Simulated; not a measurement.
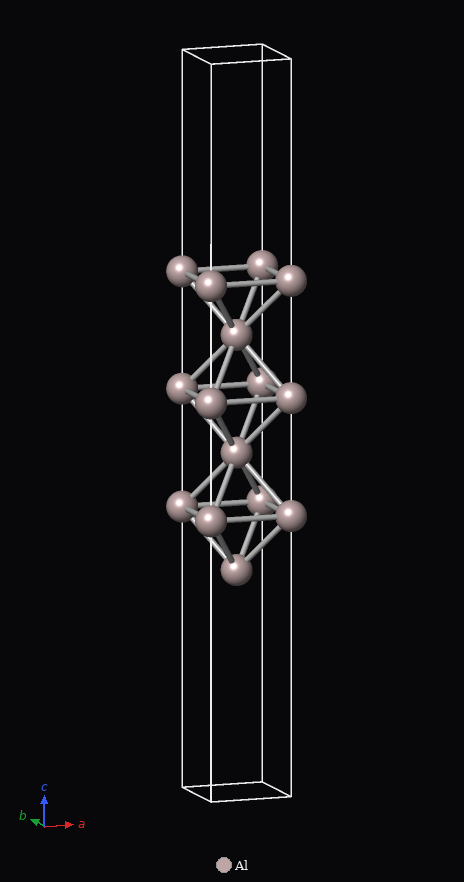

Crystal structure, ball-and-stick style, seen slightly off an axis. One simulation cell is outlined, and atoms on its boundary appear in each equivalent place.

The element is aluminium. The cell holds six atoms. Al takes three kinds of site: two a cell with eight Al; two a cell with twelve Al in a cuboctahedral arrangement; two a cell with twelve Al in a cuboctahedral arrangement. The contacts within bonding distance build Al layers parallel to (001).

Origin of the cell: a structure based on an entry of the Crystallography Open Database, from which, or from its relaxed cell, a slab was cut. The atoms were relaxed in a fixed cell with DFT PBEsol, scalar-relativistic, plane waves, PAW.

The PBEsol relaxation behind this (6 atoms in its input) took 43 s of wall time on one thread of Intel Xeon at 2.5 GHz (Skylake/Cascade Lake), with a peak memory of 0.42 GiB. The host was shared, and the program was a development build.
